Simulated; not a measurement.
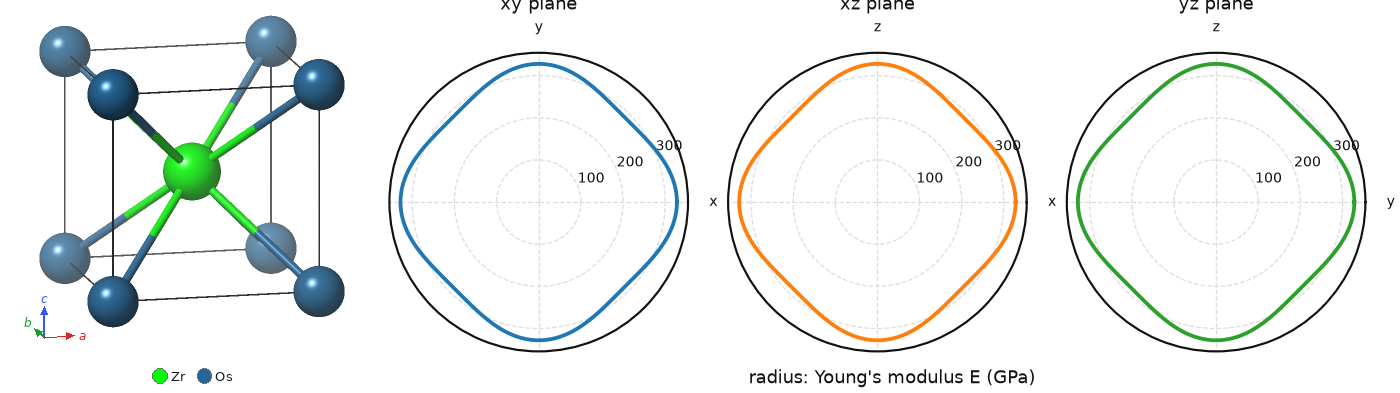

The figure shows the Young's modulus as a function of direction in the xy, xz and yz planes for ZrOs, space group Pm-3m (No. 221). The cell is drawn beside the plot.

Structure:
```yaml
crystal:
  lattice:
    - [3.21954, 0.00000, 0.00000]
    - [0.00000, 3.21954, 0.00000]
    - [0.00000, 0.00000, 3.21954]
  atoms:
    - { symbol: Zr, position: [0.50000, 0.50000, 0.50000] }
    - { symbol: Os, position: [0.00000, 0.00000, 0.00000] }
```

How it was computed, with an electronic-structure code: elastic stress-strain coefficients at zero temperature from small strains of the given cell, Voigt order xx yy zz yz xz xy, Cartesian axes of the cell vectors; plane waves with PAW datasets, Γ-centred k mesh. Level: PBEsol, no spin polarisation.

```tsv
setting	value
wave cutoff	420 eV
k mesh	14×14×14
occupations	Fermi–Dirac
smearing width	0.15 eV
ions	relaxed
strain amplitude	0.005
```

This calculation gives: bulk modulus 249.4 GPa, shear modulus 113.3 GPa, least Young's modulus over all directions 274.9 GPa and largest 327.9 GPa.

Now the cell is expanded by 2.6 % in volume, to 17.11 Å³/atom. Predict the effect.

The bulk modulus falls from 249.4 to 224.6 GPa (−10 %), the shear modulus falls from 113.3 to 105.4 GPa (−7.0 %), the least Young's modulus over all directions falls from 274.9 to 250.7 GPa (−8.8 %) and the largest falls from 327.9 to 310.5 GPa (−5.3 %). The shift of the bulk modulus amounts to a pressure derivative K′ = −d ln K/d ln V of 4.13.

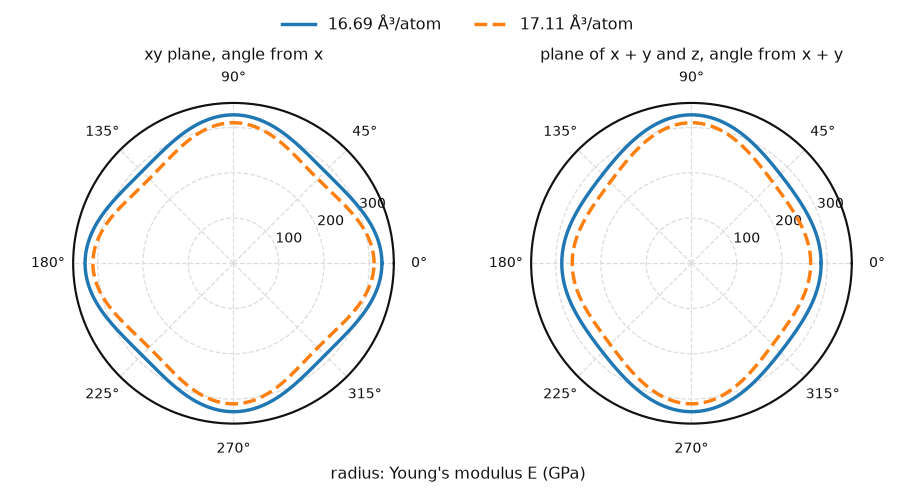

The two results together.

For both, limits of the calculation: metal sensitive to the k mesh.

Of two timed runs behind this (PBEsol elastic-constant; inputs of 2 atoms), the shorter needed 1.7 min of wall time and the longer 1.8 min, on one thread of Arm Neoverse V1. Launch command: `dft run input.yaml --threads 1 --pin off --max-ram 3072MiB --backend cpu --events-out ev --progress --plain --runs-dir out`. The hosts were shared, and the program was a development build.
